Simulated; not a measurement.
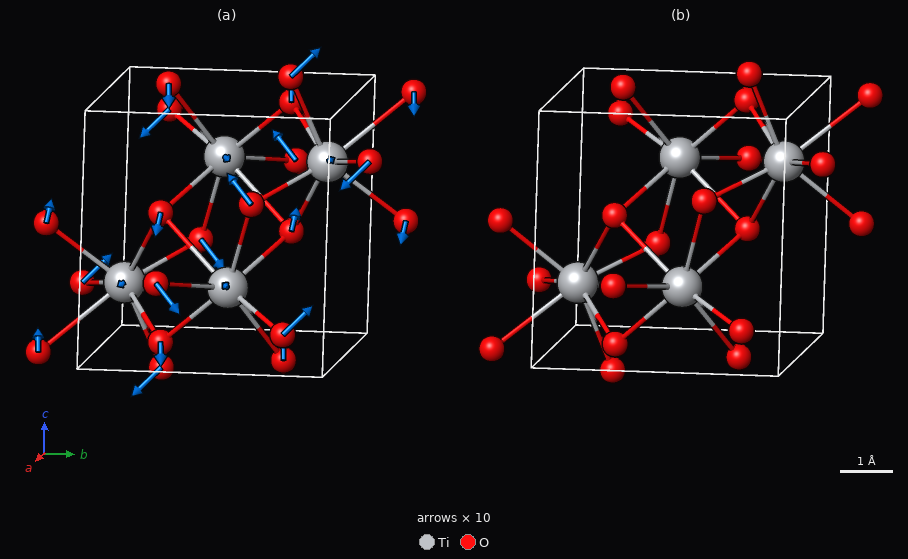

The structure of a crystal of TiO₂ (set up in P2_1/c) before (left) and after (right) a relaxation, at one scale. The blue arrows give the displacements (the part carried along by the change of the cell is left out), magnified 10 times.

The picture is a ball-and-stick view of the cell of the calculation, seen slightly off an axis.

Case: volume × 0.97, shape and atoms relaxed.

These are results of an electronic-structure code, DFT r2SCAN, scalar-relativistic, plane waves, PAW, not measurements. Set-up: plane-wave cutoff 500 eV; k-point mesh 6 × 6 × 6; occupations gaussian; smearing width 0.02 eV; no spin polarisation; cell relaxed at fixed volume; force threshold 0.01 eV/Å; at most 30 steps.

Question: Describe what moved and what it gained.

Answer: The run was cut off at its time limit before it had confirmed the relaxation, so the last structure need not be the relaxed one. The energy falls by 2.2 meV per atom in 4 geometry steps. The largest force component goes from 0.18 to 0.042 eV/Å. Pressure: 8.69 GPa at the start and 6.05 GPa at the end. The largest moves relative to the cell, 0.085 Å, are those of O atoms. Largest moves by element: O 0.085 Å, Ti 0.019 Å. The drawn cell changes at constant volume: a 4.755 → 4.737 Å (−0.4 %), b 4.817 → 4.853 Å (+0.7 %), c 4.990 → 4.966 Å (−0.5 %), β 99.9° → 99.4°. Among the contacts that change: O–Ti 2.198 → 2.144 Å, O–Ti 1.970 → 2.003 Å, O–Ti 2.005 → 2.028 Å, O–Ti 1.846 → 1.864 Å. The space group stays P2_1/c (No. 14). Cost: 6.9 min on 2 threads of AMD EPYC (Zen 3), on a shared host, peak memory 0.95 GiB.
